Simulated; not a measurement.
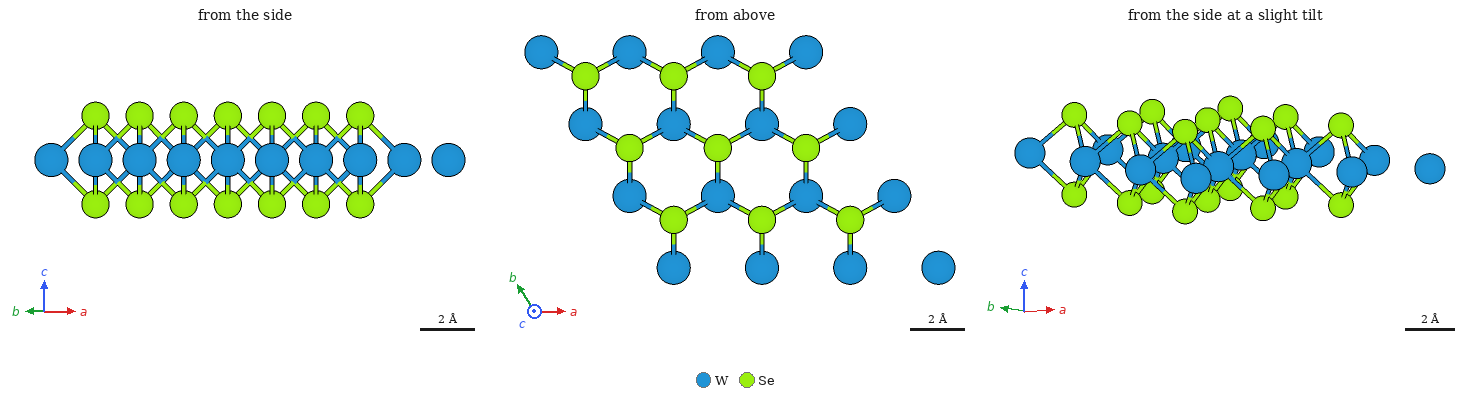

A ball-and-stick picture of a periodic sheet, seen from the side, from above and from the side at a slight tilt. The surface normal points up in side views; the vacuum is left out. 3×3 cells are drawn in the plane, with atoms at the edges repeated.

The cell holds 1 W, 2 Se.

### Are the two faces alike, and what ends them?

The top face ends in Se, the bottom face in Se. The two faces are alike.

### Read the thickness off the scale bar.

About 3.3 Å from the lowest to the highest atom.

### Give the sequence of planes from the top.

Three planes: Se / W / Se.

### What does the bonding look like?

Each W atom is coordinated by six Se in a trigonal prismatic arrangement at about 2.5 Å. Around each Se lie three W in a trigonal pyramidal arrangement at about 2.5 Å. Some metal-metal contacts may not be counted. The contacts within bonding distance build WSe2 layers parallel to the surface.

The structure was taken from a structure listed in the Materials Project. The cell was then strained or its atoms displaced on purpose. It went into a calculation with the program.

At this level of theory the run's own cell isn't at rest (forces up to 0.7 eV/Å), so its distances can differ from those at equilibrium, the more so the softer the solid.

Cost: the PBEsol single point behind this (3 atoms in its input) took 47 s of wall time on one thread of Intel Xeon at 2.5 GHz (Skylake/Cascade Lake), with a peak memory of 0.57 GiB. Command: `dft run input.yaml --threads 1 --pin off --max-ram 2560MiB --backend cpu --events-out ev --progress --plain --runs-dir out`. The host was shared with other jobs. The program was a development build.
